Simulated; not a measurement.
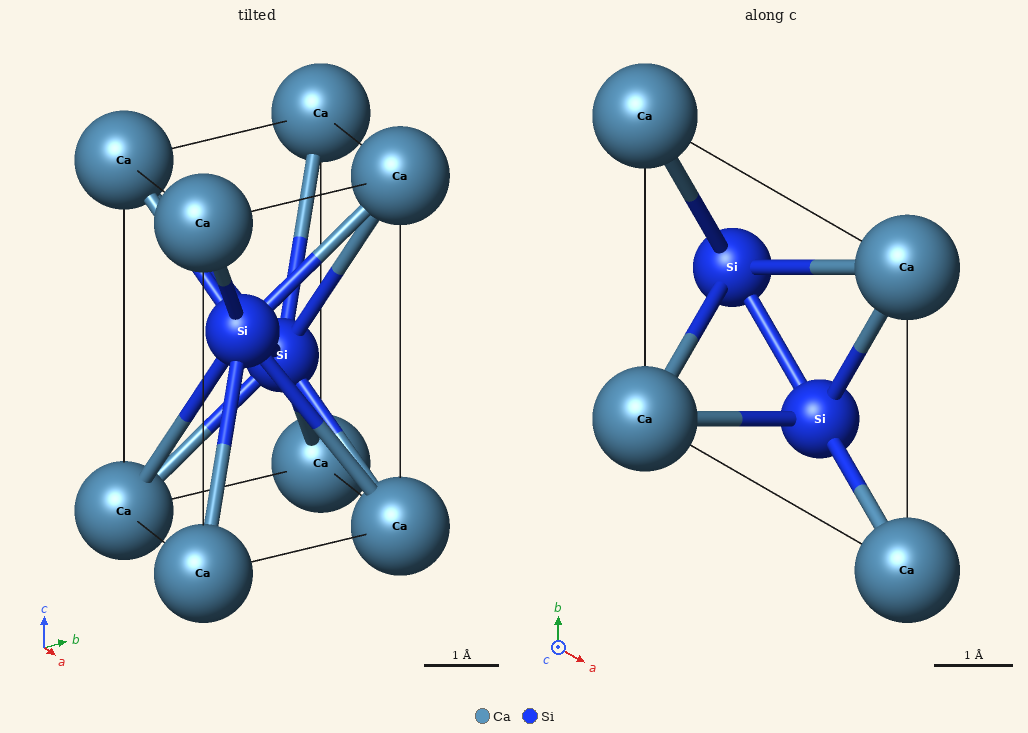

View slightly off an axis and along the c axis, drawn as a ball-and-stick model. Atoms at the boundary of the conventional unit cell (the box) are drawn once for each face, edge or corner they touch. Cell: a = 3.89 Å, b = 3.89 Å, c = 4.93 Å, α = 90.00°, β = 90.00°, γ = 120.00°.

Origin of the cell: a structure as deposited in the Crystallography Open Database. Earlier steps of the study may have refined or changed the cell and positions. It was run through an electronic-structure code as a DFT input.

Explain the picture.

The formula is CaSi2. Its lattice is primitive hexagonal, its space group P-3m1 (No. 164). The cell has 3 atoms, namely 1 Ca, 2 Si. About every Ca there are twelve Si at about 3.0 to 3.7 Å. Each Si has six Ca and three Si (about 3.0 to 3.7 Å to Ca, 2.4 Å to Si). With all bonds counted the structure is a three-dimensional framework. Leaving out the bonds to Ca, what remains is Si layers parallel to (001).

Computed with DFT PBE, scalar-relativistic, plane waves, PAW. Settings: a basis cut at 420 eV, 12×12×10 k-points, Gaussian smearing of 0.1 eV, no spin polarisation.

How large a gap does the method give, if there is one?

A metal: bands cross the Fermi level.

What net charge does each kind of atom have (Bader)?

Ca +1.31 e; Si -0.65 e.

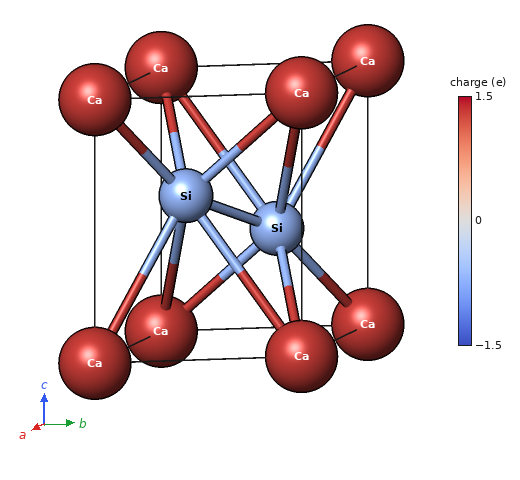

The atoms coloured by those charges. The run's cell of 3 atoms is drawn.

Is the structure in equilibrium?

Yes. All forces vanish to within 0.01 eV/Å. The pressure is 0.0 GPa, close to zero.

Time and hardware: a run of the PBE single point behind this (3 atoms in its input) needed 58 s on one thread of Arm Neoverse V1. Command: `dft run input.yaml --threads 1 --pin off --max-ram 2560MiB --backend cpu --events-out ev --progress --plain --runs-dir out`. The host was shared, so the time is rough. The program was a development build.
